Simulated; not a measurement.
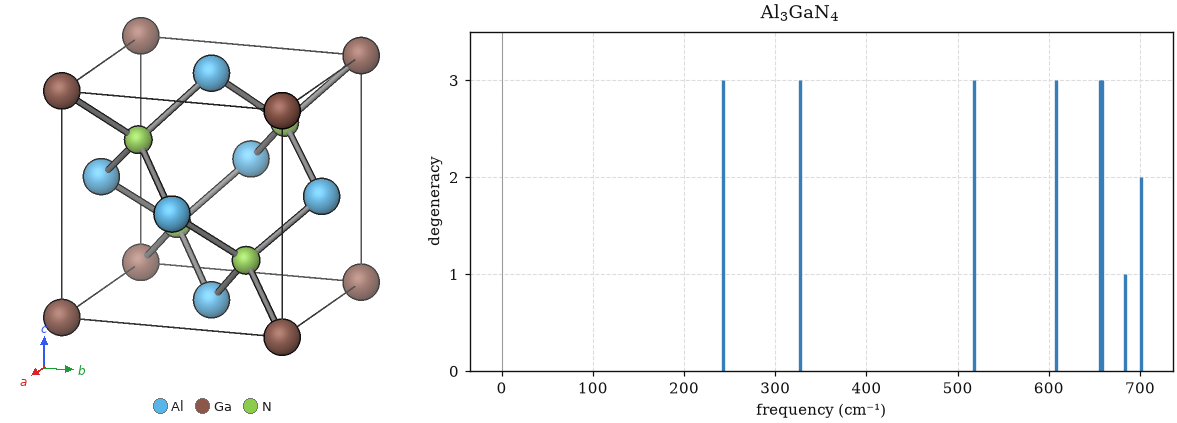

How it was computed, with an electronic-structure code: harmonic phonon frequencies at the zone centre with atoms at rest in the given cell, without the long-range term of polar modes, the three translations left out, imaginary frequencies are negative; plane waves with PAW datasets, Γ-centred k mesh. Level: PBEsol, no spin polarisation.

- wave cutoff: 420 eV
- k mesh: 6×6×6
- occupations: fixed
- pressure: 0 GPa
- phonon method: linear response

Structure:
```
Al Ga N
1.0
     4.40714    0.00000    0.00000
     0.00000    4.40714    0.00000
     0.00000    0.00000    4.40714
Al Ga N
3 1 4
Direct
  0.50000 0.50000 0.00000
  0.50000 0.00000 0.50000
  0.00000 0.50000 0.50000
  0.00000 0.00000 0.00000
  0.74471 0.74471 0.25529
  0.74471 0.25529 0.74471
  0.25529 0.74471 0.74471
  0.25529 0.25529 0.25529
```

**Figure.** Zone-centre optical phonon frequencies (the three acoustic modes are left out) for Al₃GaN₄, space group P-43m (No. 215). The conventional cell is drawn beside the plot.

No frequency is imaginary, so the structure is stable to these displacements (zone-boundary modes weren't tested here). The highest mode lies at 700.7 cm⁻¹ (without the field of polar modes). The optical modes lie at 242.2 (×3), 327.3 (×3), 517.8 (×3), 607.7 (×3), 655.8 (×3), 657.8 (×3), 684.0, 700.7 (×2) cm⁻¹.

Cost: a run of the PBEsol phonon calculation behind this took 2.2 min on 2 threads of Intel Xeon at 2.7 GHz, with a peak memory of 1.4 GiB. The command was `dft run input.yaml --threads 2 --pin off --max-ram 7168MiB --backend cpu --events-out ev --progress --plain --runs-dir out`. The host was shared, and the program was a development build.
